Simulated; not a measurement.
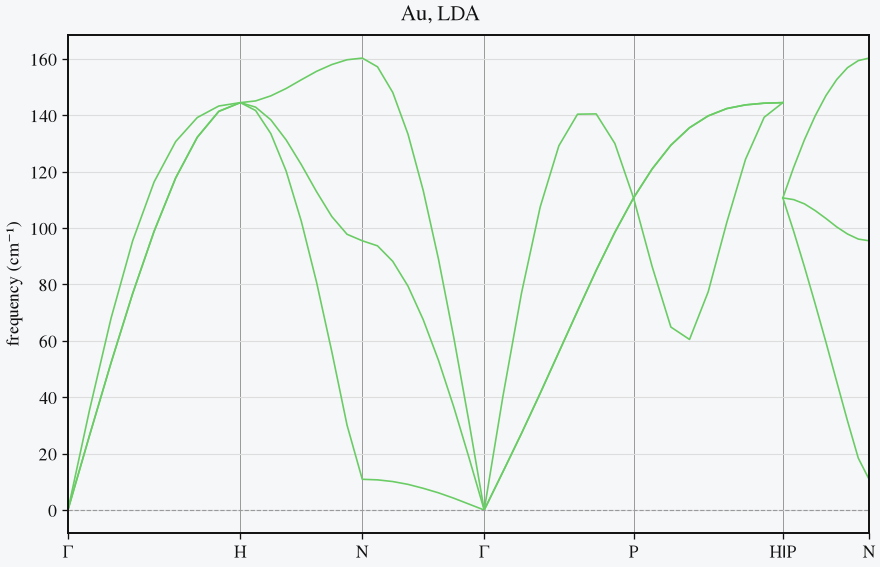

The picture above shows the phonon dispersion along Γ–H–N–Γ–P–H|P–N for Au, space group Im-3m (No. 229). Imaginary frequencies are drawn as negative.

Starting cell:
```xyz
1
Lattice="-1.6076 1.6076 1.6076 1.6076 -1.6076 1.6076 1.6076 1.6076 -1.6076" Properties=species:S:1:pos:R:3 pbc="T T T"
Au    0.0000    0.0000    0.0000
```

Calculation: harmonic phonon frequencies at points of high symmetry, interpolated from the force constants of a q mesh with the long-range term in polar insulators, imaginary frequencies are negative; plane waves with PAW datasets, Γ-centred k mesh. Level: LDA, no spin polarisation.

- wave cutoff: 420 eV
- k mesh: 20×20×20
- occupations: Fermi–Dirac
- smearing width: 0.15 eV
- pressure: 0 GPa
- phonon method: linear response
- q mesh: 2×2×2

This calculation gives: highest frequency on the path 160.3 cm⁻¹ and lowest frequency at P 110.7 cm⁻¹.

Now the cell is compressed by 2.0 % in volume, to 16.29 Å³/atom. Predict the effect.

The highest frequency on the path rises from 160.3 to 169.6 cm⁻¹ (+5.8 %) and the lowest frequency at P rises from 110.7 to 117.3 cm⁻¹ (+6.0 %). The shift of the highest frequency on the path amounts to a Grüneisen parameter of 2.79.

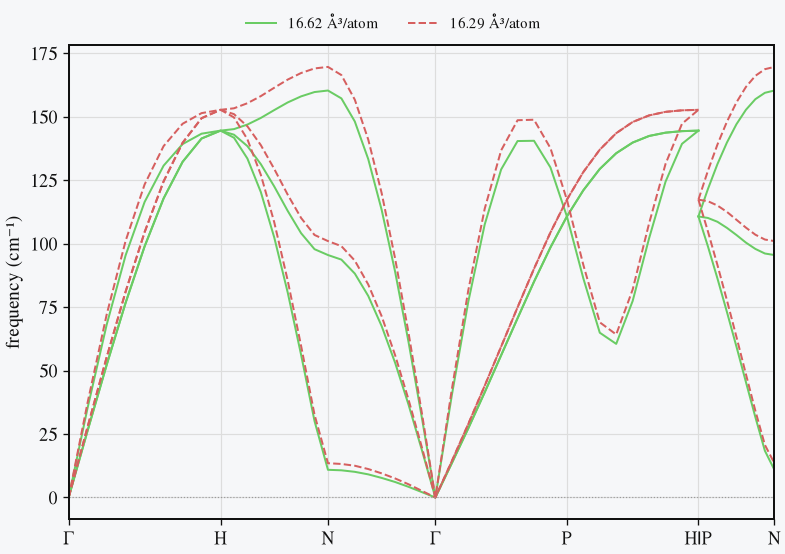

The two results together.

For both, limits of the calculation: metal sensitive to the k mesh.

Run times: of two timed runs behind this (LDA phonon), the shorter took 95 s of wall time and the longer 97 s, on one thread of Arm Neoverse V1. Launch command: `dft run input.yaml --threads 1 --pin off --max-ram 3072MiB --backend cpu --events-out ev --progress --plain --runs-dir out`. The hosts were shared, so the times are rough. The program was a development build.
